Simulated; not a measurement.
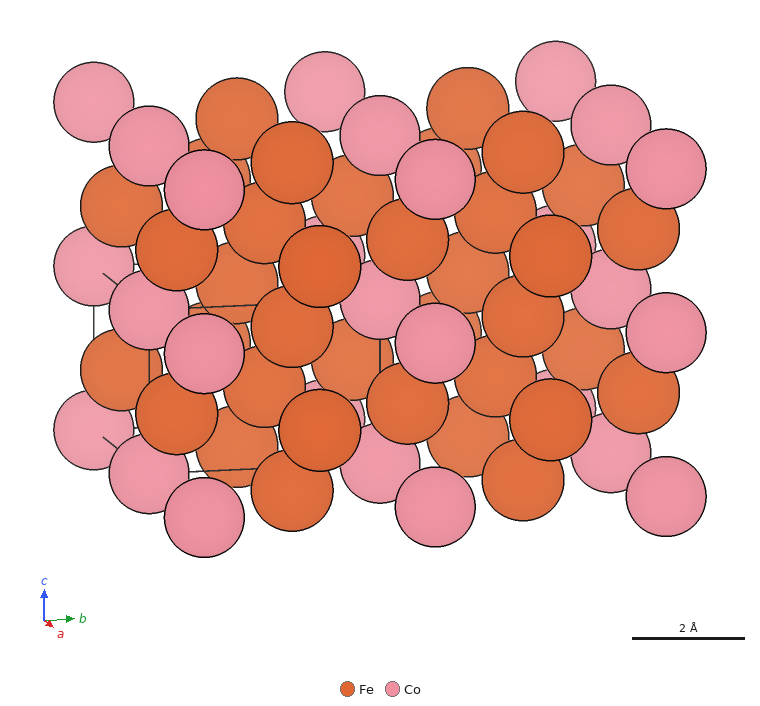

**Figure 1.** The structure (spheres-only view of the cell of the calculation, repeated 2 × 2 × 2, seen slightly off an axis). An atom can appear more than once, as a periodic image.

Run report: Fe$_{3}$Co, single-point calculation

The run: single-point calculation of Fe$_{3}$Co (4 atoms in the cell). Method and program: DFT PBEsol, scalar-relativistic, plane waves, PAW, spin-polarised.

The structure derives from a Materials Project entry. It belongs to a series of runs on one base structure; here: volume fm: 1.18 V/V0. Figures and captions count atoms from 1; the log counts them from 0 in places.

**Output**
```
Engine: dft, x86_64-unknown-linux-gnu
Pseudopotentials: kind: paw
Pseudopotential: Fe, paw, valence charge 16, recommended cutoff 420 eV (normal), Fe.paw
Pseudopotential: Co, paw, valence charge 17, recommended cutoff 420 eV (normal), Co.paw
Functional definition: PBEsol
  exchange = pbesol_x
  correlation = pbesol_c
Crystal: 4 atoms, lattice volume = 54.018 Å³
Basis set: ecut = 420 eV, 1049 PW (Γ), exchange–correlation on 60×60×40 points (8 copies of the dense FFT grid, shifted against one another)
Bands: 48, of which v1, the nominal top of the filled ones, is band 33 counted from 1 (32 counted from 0)
Symmetry: 16 space group operations
Space group: P4/mmm (ITA 123), of the structure as read, at distance tolerance 3.8e-5 Å
Magnetic group: BNS 123.339 (UNI 999), of the structure as read, at distance tolerance 3.8e-5 Å
k-points: 168 of 1400
Non-local potential: Fe, projectors of the file, l = 0: 3, l = 1: 2, l = 2: 3, l = 3: 1
Non-local potential: Co, projectors of the file, l = 0: 3, l = 1: 2, l = 2: 3, l = 3: 1
PAW form: soft (Blöchl's): semilocal exchange-correlation on the pseudo side does not see the compensation charge
PAW frozen core: Fe, regenerated for the run's functional, and the local potential with it (the file was generated under x = pbe(κ = 0.804, μ = 0.2195149727645171), c = pbe(β = 0.06672455060314922))
PAW frozen core: Co, regenerated for the run's functional, and the local potential with it (the file was generated under x = pbe(κ = 0.804, μ = 0.2195149727645171), c = pbe(β = 0.06672455060314922))
PAW one-centre angular grid: Fe, 590 points (default); XC on 64 Gauss nodes
PAW one-centre angular grid: Co, 590 points (default); XC on 64 Gauss nodes
Initial density: superposition of atomic densities (chi_scale 0.1, normalization cell)
Starting moments: Σ|m| = 15 μB on 4 of 4 sites
Initial wavefunctions: pseudopotential atomic-orbital guess
Functional: x = pbesol(κ = 0.804, μ = 0.12345679012345678), c = pbesol(β = 0.046)
iter 1 solved again at ethr=2.45e-3 eV; its pass at ethr=3.10e-3 eV (dr2=1.59e0 eV) is discarded
SCF iter   1: F=—  HF=-18437.774176 eV  |F-HF|=—  |Δ(HF+E_count)|=         —  Δρ=9.32e-2 (↑9.32e-2 ↓7.06e-2)  dr2=1.60e0  dr2_m=2.93e0  M=10.826 μB ∫|m|=11.179 μB  β_m=0.30  ethr=2.45e-3  ⟨swp⟩=1.1  Hψ=72985  notcnv=0
Mixer restart at iter 1: flushing history
preconditioner: auto → Kerker (q_TF=auto, 2.814 Å⁻¹)  [metal: Δε(μ)=0.000 eV  Ē_g=9.117 eV  σ=0.100 eV  W_gap=0.00  n_scr=18 (ndim 8)  ℏωp=29.0 eV  f_vac=0.000  D(μ)=4.27/eV (n_scr^D=46)]
spin=Collinear: Kerker preconditioning applied to the charge; magnetization (m = ρ↑ − ρ↓) channel mixes plain (no charge-response kernel on spin).
spin-set hold released at iteration 1 (the charge has settled, or the pull on large starting moments outlasts its swing): the magnetisation degrees of freedom join the quasi-Newton model from the next iteration; the mixer history was flushed
SCF iter   2: F=—  HF=-18438.119680 eV  |F-HF|=—  |Δ(HF+E_count)|=   3.46e-1  Δρ=6.74e-2 (↑6.74e-2 ↓5.99e-2)  dr2=1.61e0  dr2_m=1.51e0  M=10.531 μB ∫|m|=10.986 μB  β_m=0.43  ethr=2.45e-3  ⟨swp⟩=2.1  Hψ=21512  notcnv=0  defer=1
SCF iter   3: F=—  HF=-18438.741907 eV  |F-HF|=—  |Δ(HF+E_count)|=   6.22e-1  Δρ=1.20e-1 (↑4.62e-2 ↓1.20e-1)  dr2=8.23e0  dr2_m=1.99e0  M=10.207 μB ∫|m|=10.681 μB  β_m=0.18  ethr=2.45e-3  ⟨swp⟩=2.4  Hψ=27408  notcnv=0  defer=1129  recentre
SCF iter   4: F=—  HF=-18438.403194 eV  |F-HF|=—  |Δ(HF+E_count)|=   3.39e-1  Δρ=4.03e-2 (↑4.03e-2 ↓2.82e-2)  dr2=1.10e-1  dr2_m=5.52e-1  M=10.200 μB ∫|m|=10.749 μB  β_m=0.32  ethr=2.45e-3  ⟨swp⟩=2.3  Hψ=22104  notcnv=0  defer=1663
SCF iter   5: F=—  HF=-18438.585521 eV  |F-HF|=—  |Δ(HF+E_count)|=   1.82e-1  Δρ=8.16e-3 (↑3.68e-3 ↓8.16e-3)  dr2=5.53e-2  dr2_m=7.79e-3  M=9.804 μB ∫|m|=10.492 μB  β_m=0.30  ethr=1.69e-4  ⟨swp⟩=2.3  Hψ=26346  notcnv=0  defer=1690
SCF iter   6: F=—  HF=-18438.583841 eV  |F-HF|=—  |Δ(HF+E_count)|=   1.68e-3  Δρ=2.83e-3 (↑2.68e-3 ↓2.83e-3)  dr2=6.81e-3  dr2_m=1.24e-3  M=9.818 μB ∫|m|=10.498 μB  β_m=0.52  ethr=8.50e-5  ⟨swp⟩=1.5  Hψ=15676  notcnv=0  defer=1690
SCF iter   7: F=—  HF=-18438.584273 eV  |F-HF|=—  |Δ(HF+E_count)|=   4.31e-4  Δρ=3.17e-3 (↑1.65e-3 ↓3.17e-3)  dr2=4.35e-3  dr2_m=2.30e-3  M=9.839 μB ∫|m|=10.509 μB  β_m=0.74  ethr=1.05e-5  ⟨swp⟩=1.0  Hψ=14500  notcnv=0  defer=1690
SCF iter   8: F=—  HF=-18438.584765 eV  |F-HF|=—  |Δ(HF+E_count)|=   4.92e-4  Δρ=1.48e-3 (↑6.49e-4 ↓1.48e-3)  dr2=2.10e-3  dr2_m=1.81e-4  M=9.823 μB ∫|m|=10.498 μB  β_m=0.87  ethr=6.69e-6  ⟨swp⟩=1.0  Hψ=14437  notcnv=0  defer=1690
SCF iter   9: F=—  HF=-18438.584733 eV  |F-HF|=—  |Δ(HF+E_count)|=   3.22e-5  Δρ=8.61e-4 (↑2.63e-4 ↓8.61e-4)  dr2=6.32e-4  dr2_m=4.80e-5  M=9.821 μB ∫|m|=10.495 μB  β_m=0.77  ethr=3.24e-6  ⟨swp⟩=1.0  Hψ=14475  notcnv=0  defer=1690
SCF iter  10: F=—  HF=-18438.584700 eV  |F-HF|=—  |Δ(HF+E_count)|=   3.34e-5  Δρ=3.01e-4 (↑7.58e-5 ↓3.01e-4)  dr2=6.34e-5  dr2_m=7.11e-6  M=9.821 μB ∫|m|=10.495 μB  β_m=0.89  ethr=9.73e-7  ⟨swp⟩=1.0  Hψ=14437  notcnv=0  defer=1690
SCF iter  11: F=—  HF=-18438.584702 eV  |F-HF|=—  |Δ(HF+E_count)|=   1.99e-6  Δρ=1.36e-4 (↑2.81e-5 ↓1.36e-4)  dr2=1.25e-5  dr2_m=1.53e-6  M=9.821 μB ∫|m|=10.495 μB  β_m=0.92  ethr=9.75e-8  ⟨swp⟩=1.0  Hψ=14481  notcnv=0  defer=1690
SCF iter  12: F=—  HF=-18438.584701 eV  |F-HF|=—  |Δ(HF+E_count)|=   4.66e-7  Δρ=3.46e-5 (↑1.97e-5 ↓3.46e-5)  dr2=1.23e-6  dr2_m=8.24e-8  M=9.821 μB ∫|m|=10.495 μB  β_m=0.79  ethr=1.92e-8  ⟨swp⟩=1.0  Hψ=14445  notcnv=0  defer=1690
SCF iter  13: F=—  HF=-18438.584701 eV  |F-HF|=—  |Δ(HF+E_count)|=   7.05e-8  Δρ=3.34e-5 (↑1.22e-5 ↓3.34e-5)  dr2=9.56e-7  dr2_m=6.39e-8  M=9.821 μB ∫|m|=10.495 μB  β_m=0.71  ethr=1.90e-9  ⟨swp⟩=2.2  Hψ=18558  notcnv=0  defer=1690
SCF iter  14: F=—  HF=-18438.584701 eV  |F-HF|=—  |Δ(HF+E_count)|=   2.67e-8  Δρ=1.58e-5 (↑7.59e-6 ↓1.58e-5)  dr2=3.06e-7  dr2_m=1.35e-8  M=9.821 μB ∫|m|=10.495 μB  β_m=0.50  ethr=1.47e-9  ⟨swp⟩=1.0  Hψ=14437  notcnv=0  defer=1690
SCF iter  15: F=-18438.584701 eV  HF=-18438.584701 eV  |F-HF|=3.24e-8  |Δ(HF+E_count)|=   1.61e-8  Δρ=7.89e-6 (↑1.41e-6 ↓7.89e-6)  dr2=3.84e-8  dr2_m=5.92e-9  M=9.821 μB ∫|m|=10.495 μB  ethr=1.54e-10  ⟨swp⟩=11.4  Hψ=94925  notcnv=0
SCF 1 converged in 15 iterations: F = -18438.584701 eV  dr2 = 3.84e-8
  greatest PAW one-centre occupation: 1.002 electrons in one spin orbital (limit 2), on the Fe atom at site 1 (counted from 0), in its partial waves of l = 1
```

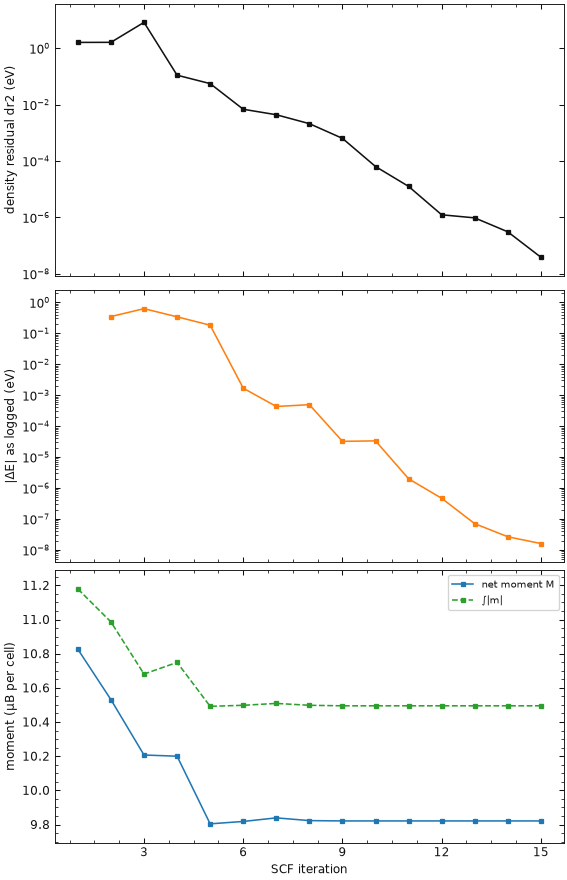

**Figure 2.** Convergence of the self-consistent field: density residual dr2, size of the energy change and magnetic moment against the SCF iteration. The residual comes down, with one marked jump up, by a factor of about 5, at step 3. The net moment goes from 10.8 to 9.8 μB per cell.

```
SCF converged after 15 iterations
Magnetization: 9.8213 μB (37.4106 up, 27.5894 down)
Absolute magnetization: 10.4959 μB (∫|ρ↑−ρ↓|, with the PAW one-centre terms)
Spin contamination: 0.2294 ħ² per cell (⟨S²⟩ above its minimum at these occupations)
Per-site moments (μB) at R_I (Å): [(2.6512689948984405, 1.0718367474997101), (2.808913916264717, 1.0718367474997101), (2.808913916264715, 1.0718367474997101), (1.845347471569154, 1.0718367474997101)]
Free energy (F): -18438.584701 eV
Harris-Foulkes:  -18438.584701 eV  (|F-HF|=3.24e-8)
Internal energy: -18438.574923 eV  (E = F + TS)
E sigma→0 (E₀):  -18438.579812 eV
Entropy (-TS):   -0.009778 eV (-2.445 meV/atom)
Fermi energy:    14.800135 eV
--- Per-component energies (eV) ---
  E_band       = -1114.046532
  E_kinetic    = 1483.844069
  E_local      = -9968.113467  (includes V_loc(G=0)·N_el)
  E_nonlocal   = 1125.807015
  E_hartree    = 4138.450802
  E_xc         = -500.469095
  E_vxc        = -647.251804  (∫ρ·V_xc dr)
  E_paw        = -5491.655053  (= ΣΔE_a)
  E_vpaw       = -1385.230385  (= ΣTr[D̂ρ^β])
  E_aug_tail   = 0.002411  (compensation charges beyond the density's cutoff)
  E_ewald      = -9227.167629
  E_core_change = 0.726024  (= ΣΔE_core)
  E_smearing   = -0.009778  (= −TS)
  E_closure    = 0.000000  (closes the sum)
  Σ components = -18438.584701   (vs F -18438.584701, Δ=0.00e0)
--- Forces (eV/Å), atoms counted from 1 ---
  atom   1  Fe    -0.00000000    -0.00000000    -0.00000000
  atom   2  Fe     0.00000000    -0.00000000    -0.00000000
  atom   3  Fe     0.00000000     0.00000000     0.00000000
  atom   4  Co     0.00000000     0.00000000     0.00000000
  max |Σ_I F_I| component: 1.34e-28 eV/Å
--- Stress (GPa, compression-positive) ---
      -27.582644      -0.000000      -0.000000
       -0.000000     -27.582644      -0.000000
       -0.000000      -0.000000     -27.206141
  P = ⅓ Tr σ = -27.4571 GPa (-274.571 kbar)
--- Band table (eV; the first three rows and the last of 336) ---
  k-point 0 ↑: bands = ["-80.9365", "-73.3627", "-73.3568", "-73.0191", "-44.3232", "-44.3150", "-44.3150", "-39.6021", "-39.6021", "-39.5111", "-39.4972", "-39.4742", "-39.4742", "-39.1608", "-39.1608", "-39.1516", "6.9131", "10.2800", "10.3716", "10.4901", "10.5017", "11.5728", "11.5728", "12.3273", "12.3627", "12.3627", "13.1081", "13.1840", "13.2998", "13.3631", "13.4309", "13.5154", "14.0915", "14.0915", "14.1751", "14.4450", "14.4450", "14.9551", "14.9551", "20.0863", "20.1677", "23.0484", "23.0484", "23.2573", "28.2679", "28.3784", "31.2105", "31.2808"]
  k-point 1 ↑: bands = ["-80.9364", "-73.3625", "-73.3567", "-73.0191", "-44.3242", "-44.3149", "-44.3149", "-39.6019", "-39.6019", "-39.5123", "-39.4989", "-39.4726", "-39.4726", "-39.1623", "-39.1623", "-39.1538", "7.0065", "10.3363", "10.4323", "10.5251", "10.5370", "11.5646", "11.5646", "12.3495", "12.3618", "12.3618", "13.1187", "13.1613", "13.3072", "13.3644", "13.4435", "13.5059", "13.8574", "13.8574", "14.1517", "14.1551", "14.1551", "15.5026", "15.5026", "20.1075", "20.1887", "22.5238", "23.2145", "23.2145", "28.3020", "28.8616", "30.5665", "30.5665"]
  k-point 2 ↑: bands = ["-80.9362", "-73.3620", "-73.3564", "-73.0190", "-44.3270", "-44.3145", "-44.3145", "-39.6015", "-39.6015", "-39.5158", "-39.5034", "-39.4681", "-39.4681", "-39.1664", "-39.1664", "-39.1598", "7.2834", "10.4960", "10.6064", "10.6283", "10.6359", "11.5429", "11.5429", "12.3614", "12.3614", "12.4150", "13.0861", "13.1487", "13.3237", "13.3237", "13.3275", "13.3681", "13.4800", "13.4855", "13.9391", "13.9391", "14.0828", "16.3400", "16.3400", "20.1772", "20.2576", "20.9923", "23.6940", "23.6940", "28.4058", "29.1570", "29.1570", "29.4549"]
  k-point 167 ↓: bands = ["-78.6835", "-70.1141", "-70.1141", "-69.9592", "-42.1463", "-42.1177", "-42.1177", "-36.4249", "-36.4078", "-36.4078", "-36.3878", "-36.3504", "-36.3076", "-36.1625", "-36.1625", "-36.1324", "11.7131", "11.7647", "11.7647", "11.8206", "13.3382", "13.5571", "13.5571", "13.7571", "15.0039", "15.1074", "15.1074", "15.2104", "15.5705", "15.5912", "16.0813", "16.0813", "16.4431", "16.5616", "16.5616", "16.6373", "16.6776", "17.0123", "17.0123", "17.2714", "21.4789", "21.7488", "21.7488", "21.9443", "31.1388", "31.1771", "31.1771", "31.3223"]
--- Löwdin populations: 4 sites ---
  site symbol       q [e]    m [muB]
     0     Fe     15.7900     2.6953
     1     Fe     15.7322     2.8461
     2     Fe     15.7322     2.8461
     3     Co     16.7632     1.8136
  spilling = 0.015115 (of n_electrons = 65.000000)
```

**File populations.tsv**
```
# site	symbol	l	j	q_up	q_dn
# orbitals = lowdin
# n_electrons = 65.000000
# spilling = 0.015115
0	Fe	0_3S	-	0.995346	0.995588
0	Fe	0_4S	-	0.464326	0.503021
0	Fe	1_3P	-	2.998925	2.998453
0	Fe	2_3D	-	4.784022	2.050286
1	Fe	0_3S	-	0.995519	0.995874
1	Fe	0_4S	-	0.468382	0.506768
1	Fe	1_3P	-	2.998986	2.998735
1	Fe	2_3D	-	4.826266	1.941652
2	Fe	0_3S	-	0.995519	0.995874
2	Fe	0_4S	-	0.468382	0.506768
2	Fe	1_3P	-	2.998986	2.998735
2	Fe	2_3D	-	4.826266	1.941652
3	Co	0_3S	-	0.995758	0.995862
3	Co	0_4S	-	0.459315	0.515317
3	Co	1_3P	-	2.999131	2.998795
3	Co	2_3D	-	4.834181	2.964822
```

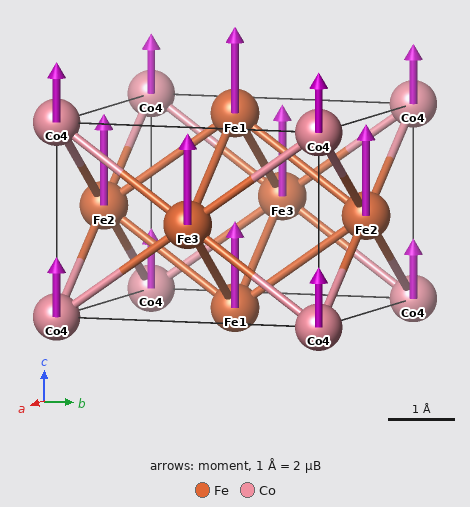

**Figure 3.** Magnetic moments of the sites as pink arrows (ball-and-stick view of the cell of the calculation, seen slightly off an axis; atoms are numbered from 1 in the order of the input); small moments hardly show. The run is collinear, so the axis drawn is arbitrary. Site moments: Fe2, Fe3 (2.81 μB); Fe1 (2.65 μB); Co4 (1.85 μB). They are counted near the atoms and needn't add up to the moment of the cell.

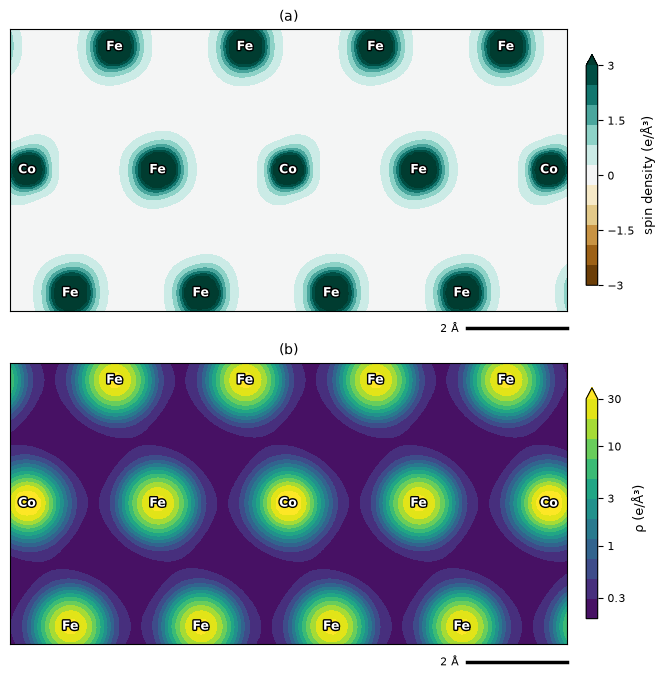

**Figure 4.** (a) spin density (up minus down); (b) valence electron density on the (111) plane of the conventional cell. Atoms in the plane: Fe and Co. Fe–Fe (2.60 Å): the density is about 0.28 e/Å³ at the midpoint. Fe–Co (2.60 Å): ρ is about 0.27 e/Å³ halfway. Away from the nuclei the density in this plane falls to 0.19 e/Å³ at its lowest. The cell of the calculation (4 atoms) carries 9.8 μB net. The fields are those of the smooth PAW valence density.

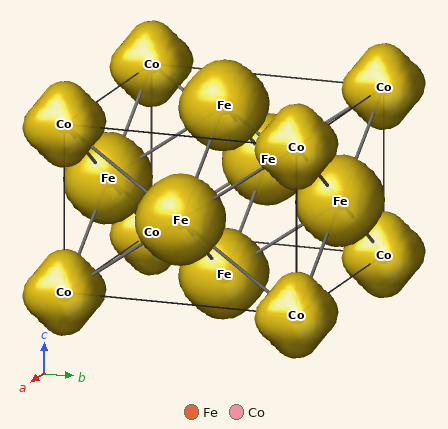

**Figure 5.** Isosurfaces of the spin density (up minus down) at +0.3 (yellow) and −0.3 e/Å³ (cyan), seen slightly off an axis. Sticks mark near contacts. The outline is the cell set on symmetry axes. The cell of the calculation (4 atoms) carries 9.8 μB net. Only one sign reaches the isovalue.

The run was set up as follows.

**Input**
```yaml
crystal:
  lattice:
    - [4.2518041347, 0.0, 0.0]
    - [0.0, 4.2518041347, 0.0]
    - [0.0, 0.0, 2.988097712]
  atoms:
    - { symbol: Fe, position: [0.5, 0.5, 0.0], spin: 4.0 }
    - { symbol: Fe, position: [0.5, 0.0, 0.5], spin: 4.0 }
    - { symbol: Fe, position: [0.0, 0.5, 0.5], spin: 4.0 }
    - { symbol: Co, position: [0.0, 0.0, 0.0], spin: 3.0 }
basis:
  ecutwfc: 420
kpoints:
  mp_grid: { grid: [10, 10, 14] }
hamiltonian:
  xc: pbesol
scf:
  occupations: { method: gaussian, width: 0.1 }
  lower_state_search: "off"
output:
  forces: true
  stress: true
  eigenvalues: true
  populations: true
  write_density: true
  write_potential: true
  elf: true
  volumetric_format: npy
magnetization:
  spin_polarized: true
```

Launched with:
```bash
dft run input.yaml --threads 1 --pin off --max-ram 2560MiB --backend cpu --events-out ev --progress --plain --runs-dir out
```

**Results in brief**

| quantity | value |
| --- | --- |
| outcome | converged |
| space group (tolerance 0.01 Å) | P4/mmm (123) |
| electrons treated | 65 |
| free energy | −18438.5847 eV |
| Fermi energy | 14.800 eV |
| gap on the k-point mesh | none (metallic) |
| net moment of the cell | 9.82 μB |
| integrated absolute moment | 10.50 μB |
| pressure | −27.46 GPa |
| largest force (length of the vector) | under 0.001 eV/Å |
| hardware | 1 thread of Intel Xeon (Sapphire Rapids), 192 GiB of memory available, shared host |
| wall time | 63 s |
| peak memory | 0.8 GiB |

**Notes**

The cell is under a tension of 27 GPa at this level, so it is not at its volume of zero pressure.
